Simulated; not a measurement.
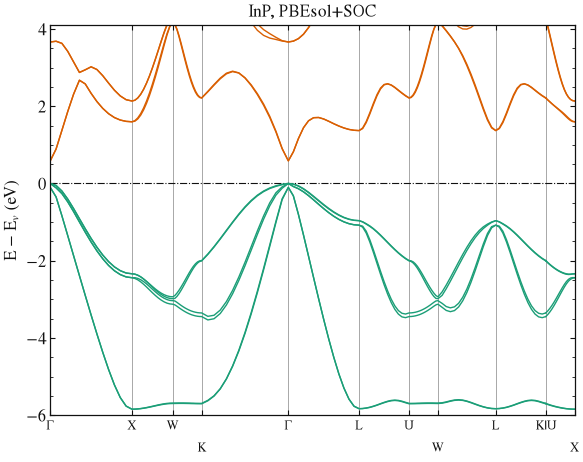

Write a caption that states what the plot shows.

Band structure of zincblende InP, space group F-43m, 2 atoms in the primitive cell (cubic a = 5.861 Å). Method: PBEsol, built-in PAW, spin-orbit coupling, no magnetisation, 6×6×6 k mesh, 420 eV cutoff, Fermi-Dirac smearing of 0.05 eV. Energies are counted from the top of the valence band.

The bands leave a gap. The gap along this path is 0.58 eV and direct: both edges lie at Γ. The valence-band top at Γ is fourfold; a twofold level follows 0.10 eV lower. The direct gaps are 4.21 eV at U, 0.58 eV at Γ and 4.21 eV at K.

The PAW data sets were made with another functional. LDA, GGA and most meta-GGA functionals understate gaps.

The PBEsol band structure with spin-orbit coupling behind this (2 atoms in its input) took 11 s of wall time on 2 threads of Arm Neoverse V2, with a peak memory of 0.44 GiB. The host was shared with other jobs. The program was a development build.
